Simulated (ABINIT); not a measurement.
## Single-point calculation of Si

Si (I4/mmm, 1 atom in the cell), computed with Kohn-Sham DFT of a periodic cell, LDA, PseudoDojo NC SR LDA v0.4.1 standard, no spin polarisation (ABINIT 10.8.3).

The structure derives from a Materials Project entry.

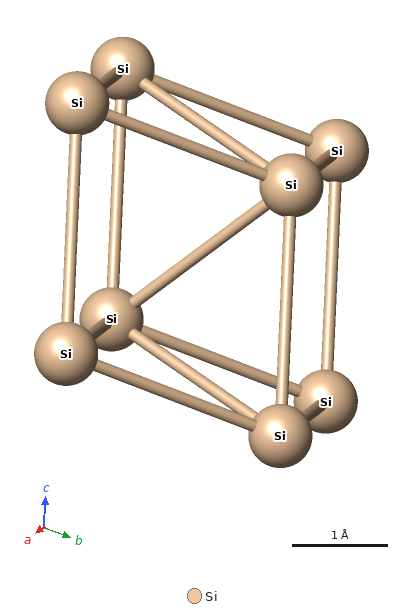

Figure 1. The input geometry (ball-and-stick view of the cell of the calculation, seen slightly off an axis). An atom can appear more than once, as a periodic image. Near neighbours in the periodic cell (some may lie outside the picture): Si has 10 Si at 2.62 to 2.65 Å.

Summary:

```tsv
quantity	value
outcome	converged
space group (tolerance 0.01 Å)	I4/mmm (139)
electrons treated	4
free energy	−115.6054 eV
Fermi energy	9.010 eV
gap on the k-point mesh	none (metallic)
pressure	−0.05 GPa
largest force (length of the vector)	under 0.001 eV/Å
hardware	1 thread of Arm Neoverse V1, 24 GiB of memory available, shared host
wall time	3.9 s
peak memory	0.09 GiB
```

Input:
```
# Pseudopotentials
pp_dirpath "./"
pseudos "Si.upf"

# Structure
acell 2.653907667 2.653907667 2.653907667 Angstrom
rprim
    -0.6148217175     0.6148217175     0.4939519322
     0.6148217175    -0.6148217175     0.4939519322
     0.6148217175     0.6148217175    -0.4939519322
ntypat 1
znucl 14
natom 1
typat 1
xred
     0.0000000000     0.0000000000     0.0000000000
chkprim 0
chksymtnons 0
tolsym 1.0e-6

# Plane-wave basis
ecut 435.382180 eV

# k points
kptopt 1
ngkpt 10 10 10
nshiftk 1
shiftk 0.0 0.0 0.0

# Exchange and correlation
ixc 7

# Bands and occupations
nband 6
occopt 3
tsmear 0.05 eV

# SCF cycle
nstep 100
tolvrs 1.0e-10

# Output
iomode 3
prtwf 0
prtden 0
prteig 0
prtebands 0
enunit 2
```

Command:
```bash
abinit run.abi > log 2>&1
```

Log:
```
.Version 10.8.3 of ABINIT
 Symmetries : space group I4/m m m (#139); Bravais tI (body-center tetrag.)
================================================================================
 Values of the parameters that define the memory need of the present run
     intxc =       0    ionmov =       0      iscf =       7    lmnmax =       6
     lnmax =       6     mgfft =      20  mpssoang =       3    mqgrid =    3001
     natom =       1  nloc_mem =       1    nspden =       1   nspinor =       1
    nsppol =       1      nsym =      16    n1xccc =    2501    ntypat =       1
    occopt =       3   xclevel =       1
       mpw =         299          nfft =        8000          nkpt =         102
================================================================================
================================================================================

--------------------------------------------------------------------------------
------------- Echo of variables that govern the present computation ------------
--------------------------------------------------------------------------------
 -outvars: echo values of preprocessed input variables --------
            acell      5.0151586541E+00  5.0151586541E+00  5.0151586541E+00 Bohr
              amu      2.80855000E+01
          chkprim           0
      chksymtnons           0
             ecut      1.60000000E+01 Hartree
           enunit           2
                       outvar_i_n : Printing only first  50 k-points.
              ixc           7
                       outvar_i_n : Printing only first  50 k-points.
         kptrlatt       10    0    0      0   10    0      0    0   10
          kptrlen      4.95449461E+01
            natom           1
            nband           6
            ngfft          20      20      20
             nkpt         102
            nstep         100
             nsym          16
           ntypat           1
                       prtocc : prtvol=0, do not print more k-points.
           occopt           3
           prtden           0
        prtebands           0
           prteig           0
            prtwf           0
            rprim     -6.1482171750E-01  6.1482171750E-01  4.9395193220E-01
                       6.1482171750E-01 -6.1482171750E-01  4.9395193220E-01
                       6.1482171750E-01  6.1482171750E-01 -4.9395193220E-01
          spgroup         139
           tolsym      1.00000000E-06
           tolvrs      1.00000000E-10
           tsmear      1.83746611E-03 Hartree
            typat      1
                       outvars : Printing only first  50 k-points.
            znucl       14.00000

================================================================================

 chkinp: Checking input parameters for consistency.

================================================================================
== DATASET  1 ==================================================================

--- !DatasetInfo
iteration_state: {dtset: 1, }
dimensions: {natom: 1, nkpt: 102, mband: 6, nsppol: 1, nspinor: 1, nspden: 1, mpw: 299, }
cutoff_energies: {ecut:  16.0, pawecutdg:  -1.0, }
electrons: {nelect:   4.00000000E+00, charge:   0.00000000E+00, occopt:   3.00000000E+00, tsmear:   1.83746611E-03, }
meta: {optdriver: 0, ionmov: 0, optcell: 0, iscf: 7, paral_kgb: 0, }
...

 Exchange-correlation functional for the present dataset will be:
  LDA: Perdew-Wang 92 LSD fit to Ceperley-Alder data - ixc=7
  J.P.Perdew and Y.Wang, PRB 45, 13244 (1992)

 Real(R)+Recip(G) space primitive vectors, cartesian coordinates (Bohr,Bohr^-1):
 R(1)= -3.0834285  3.0834285  2.4772473  G(1)=  0.0000000  0.1621572  0.2018369
 R(2)=  3.0834285 -3.0834285  2.4772473  G(2)=  0.1621572  0.0000000  0.2018369
 R(3)=  3.0834285  3.0834285 -2.4772473  G(3)=  0.1621572  0.1621572  0.0000000
 Unit cell volume ucvol=  9.4210023E+01 bohr^3
 Angles (23,13,12)=  1.04122066E+02  1.04122066E+02  1.20798673E+02 degrees

 getcut: wavevector=  0.0000  0.0000  0.0000  ngfft=  20  20  20
         ecut(hartree)=     16.000   => boxcut(ratio)=   2.21860

 getcut : COMMENT -
  Note that boxcut > 2.2 ; recall that boxcut=Gcut(box)/Gcut(sphere) = 2
  is sufficient for exact treatment of convolution.
  Such a large boxcut is a waste : you could raise ecut
  e.g. ecut=   19.688787 Hartrees makes boxcut=2

--- Pseudopotential description ------------------------------------------------
- pspini: atom type   1  psp file is ./Si.upf
12 -1012 2 -1 1510                            pspcod,pspxc,lmax,lloc,mmax
     nproj     2     2     2

   2.66801583E+01                                ecore*ucvol(ha*bohr**3)
--------------------------------------------------------------------------------

================================================================================

--- !BeginCycle
iteration_state: {dtset: 1, }
solver: {iscf: 7, nstep: 100, nline: 4, wfoptalg: 0, }
tolerances: {tolvrs: 1.00E-10, }
...

     iter   Etot(hartree)      deltaE(h)  residm     vres2
 ETOT  1  -4.2471379091014    -4.247E+00 7.579E-02 4.658E-01
 ETOT  2  -4.2484194557049    -1.282E-03 4.814E-03 7.436E-03
 ETOT  3  -4.2484215692934    -2.114E-06 1.381E-03 1.757E-05
 ETOT  4  -4.2484215749220    -5.629E-09 1.102E-03 7.616E-08
 ETOT  5  -4.2484215749418    -1.981E-11 5.754E-04 8.146E-10
 ETOT  6  -4.2484215749420    -2.052E-13 2.400E-04 1.052E-12

 At SCF step    6       vres2   =  1.05E-12 < tolvrs=  1.00E-10 =>converged.

 Cartesian components of stress tensor (hartree/bohr^3)
  sigma(1 1)=  1.63814428E-06  sigma(3 2)=  0.00000000E+00
  sigma(2 2)=  1.63814428E-06  sigma(3 1)=  0.00000000E+00
  sigma(3 3)=  1.54974271E-06  sigma(2 1)=  0.00000000E+00

--- !ResultsGS
iteration_state: {dtset: 1, }
comment   : Summary of ground state results
lattice_vectors:
- [ -3.0834285,   3.0834285,   2.4772473, ]
- [  3.0834285,  -3.0834285,   2.4772473, ]
- [  3.0834285,   3.0834285,  -2.4772473, ]
lattice_lengths: [   5.01516,    5.01516,    5.01516, ]
lattice_angles: [104.122, 104.122, 120.799, ] # degrees, (23, 13, 12)
lattice_volume:   9.4210023E+01
convergence: {deltae: -2.052E-13, res2:  1.052E-12, residm:  2.400E-04, diffor: null, }
etotal    :  -4.24842157E+00
entropy   :   0.00000000E+00
fermie    :   3.31096842E-01
cartesian_stress_tensor: # hartree/bohr^3
- [  1.63814428E-06,   0.00000000E+00,   0.00000000E+00, ]
- [  0.00000000E+00,   1.63814428E-06,   0.00000000E+00, ]
- [  0.00000000E+00,   0.00000000E+00,   1.54974271E-06, ]
pressure_GPa:  -4.7329E-02
xred      :
- [  0.0000E+00,   0.0000E+00,   0.0000E+00, Si]
cartesian_forces: # hartree/bohr
- [ -0.00000000E+00,  -0.00000000E+00,  -0.00000000E+00, ]
force_length_stats: {min:   0.00000000E+00, max:   0.00000000E+00, mean:   0.00000000E+00, }
...

 Integrated electronic density in atomic spheres:
 ------------------------------------------------
 Atom  Sphere_radius  Integrated_density
    1        2.00000          1.73734445
================================================================================

 ----iterations are completed or convergence reached----

 Mean square residual over all n,k,spin=   58.695E-08; max=  24.004E-05
 reduced coordinates (array xred) for    1 atoms
       0.000000000000      0.000000000000      0.000000000000
 rms dE/dt=  0.0000E+00; max dE/dt=  0.0000E+00; dE/dt below (all hartree)
    1       0.000000000000      0.000000000000      0.000000000000

 cartesian coordinates (angstrom) at end:
    1      0.00000000000000     0.00000000000000     0.00000000000000

 cartesian forces (hartree/bohr) at end:
    1     -0.00000000000000    -0.00000000000000    -0.00000000000000
 frms,max,avg= 0.0000000E+00 0.0000000E+00   0.000E+00  0.000E+00  0.000E+00 h/b

 cartesian forces (eV/Angstrom) at end:
    1     -0.00000000000000    -0.00000000000000    -0.00000000000000
 frms,max,avg= 0.0000000E+00 0.0000000E+00   0.000E+00  0.000E+00  0.000E+00 e/A
 length scales=  5.015158654077  5.015158654077  5.015158654077 bohr
              =  2.653907667000  2.653907667000  2.653907667000 angstroms
 Fermi (or HOMO) energy (hartree) =   0.33110   Average Vxc (hartree)=  -0.41077
 Eigenvalues (hartree) for nkpt= 102  k points:
 kpt#   1, nband=  6, wtk=  0.00100, kpt=  0.0000  0.0000  0.0000 (reduced coord)
  -0.20841    0.67973    0.69619    0.69619    0.80289    0.84023
      occupation numbers for kpt#   1
   2.00000    0.00000    0.00000    0.00000    0.00000    0.00000
 prteigrs : prtvol=0 or 1, do not print more k-points.

 Fermi (or HOMO) energy (eV) =   9.00960   Average Vxc (eV)= -11.17756
 Eigenvalues (   eV  ) for nkpt= 102  k points:
 kpt#   1, nband=  6, wtk=  0.00100, kpt=  0.0000  0.0000  0.0000 (reduced coord)
  -5.67112   18.49639   18.94436   18.94436   21.84768   22.86392
 prteigrs : prtvol=0 or 1, do not print more k-points.

--- !EnergyTerms
iteration_state     : {dtset: 1, }
comment             : Components of total free energy in Hartree
kinetic             :  1.60200297570921E+00
hartree             :  1.95328689640768E-02
xc                  : -1.58694170091907E+00
Ewald energy        : -5.06761125474972E+00
psp_core            :  2.83198724811264E-01
local_psp           : -1.39203817937363E-01
non_local_psp       :  6.40699807980884E-01
internal            : -4.24832239614072E+00
'-kT*entropy'       : -9.91788012846751E-05
total_energy        : -4.24842157494201E+00
total_energy_eV     : -1.15605440411506E+02
band_energy         :  4.74379008181665E-01
...

 Cartesian components of stress tensor (hartree/bohr^3)
  sigma(1 1)=  1.63814428E-06  sigma(3 2)=  0.00000000E+00
  sigma(2 2)=  1.63814428E-06  sigma(3 1)=  0.00000000E+00
  sigma(3 3)=  1.54974271E-06  sigma(2 1)=  0.00000000E+00

-Cartesian components of stress tensor (GPa)         [Pressure= -4.7329E-02 GPa]
- sigma(1 1)=  4.81958687E-02  sigma(3 2)=  0.00000000E+00
- sigma(2 2)=  4.81958687E-02  sigma(3 1)=  0.00000000E+00
- sigma(3 3)=  4.55950046E-02  sigma(2 1)=  0.00000000E+00

== END DATASET(S) ==============================================================
================================================================================

 -outvars: echo values of variables after computation  --------
            acell      5.0151586541E+00  5.0151586541E+00  5.0151586541E+00 Bohr
           etotal     -4.2484215749E+00
            fcart     -0.0000000000E+00 -0.0000000000E+00 -0.0000000000E+00
            rprim     -6.1482171750E-01  6.1482171750E-01  4.9395193220E-01
                       6.1482171750E-01 -6.1482171750E-01  4.9395193220E-01
                       6.1482171750E-01  6.1482171750E-01 -4.9395193220E-01
           strten      1.6381442801E-06  1.6381442801E-06  1.5497427057E-06
                       0.0000000000E+00  0.0000000000E+00  0.0000000000E+00
 Calculation completed.
```
